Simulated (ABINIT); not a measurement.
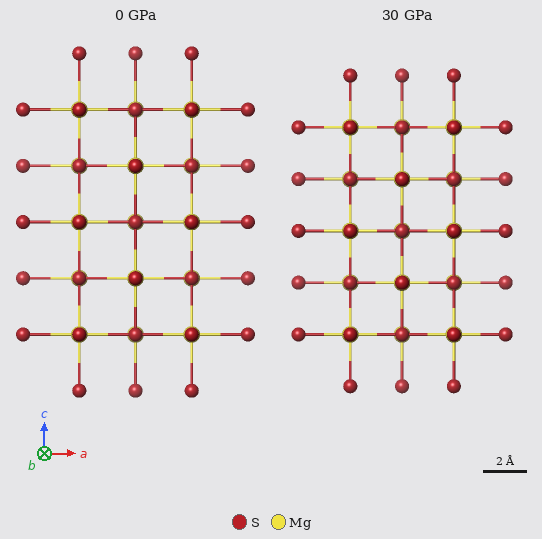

Crystalline MgS (set up in Fm-3m), relaxed (cell and atoms) at several target pressures. The picture shows the first and the last member. A ball-and-stick model of the conventional cell (4 times the calculation's cell), repeated 1 × 1 × 2 with one cell outlined, seen along the b axis. Lengths and directions refer to the drawn axes.

Computed with ABINIT 10.8.3: PBE, JTH PAW PBE v2.0. Settings: plane-wave cutoff 544.2 eV; k-point mesh 9 × 9 × 9; occupations fermi-dirac; smearing width 0.05 eV; no spin polarisation.

| pressure (GPa) | volume (Å³/atom) | a (Å) |
| --- | --- | --- |
| 0 | 17.892 | 5.231 |
| 5 | ? | ? |
| 10 | 16.055 | 5.045 |
| 20 | 14.861 | 4.917 |
| 30 | 13.988 | 4.819 |

Fill in the missing row.

Murnaghan's form V = V₀(1 + B′P/B₀)^(−1/B′), with V₀ = 17.892 Å³ from the row at zero pressure, fits the other rows with B₀ = 75.4 GPa and B′ = 3.64 (largest miss 0.002 Å³). At 5 GPa it gives 17.892 × (1 + 3.64 × 5/75.4)^(−1/3.64) = 16.860 Å³ per atom. The calculation gives 16.856 Å³/atom (a = 5.128 Å). The estimate is 0.004 Å³/atom too high. From the first member to the last: Mg–S 2.615 → 2.409 Å.

The whole series:

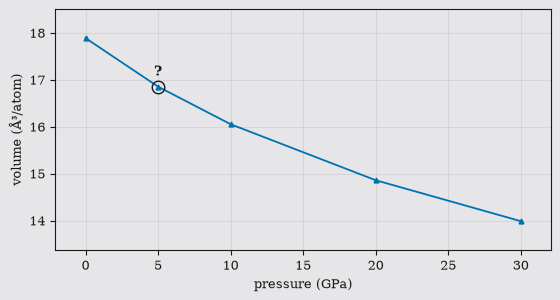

Whether another phase lies lower wasn't checked.

Run times: 5 timed runs behind this (PBE cell relaxation; inputs of 2 atoms) took 43 to 75 s of wall time each (median 68 s), on one thread of Arm Neoverse V1. Launch command: `abinit run.abi > log 2>&1`. The hosts were shared with other jobs, which can slow a run.
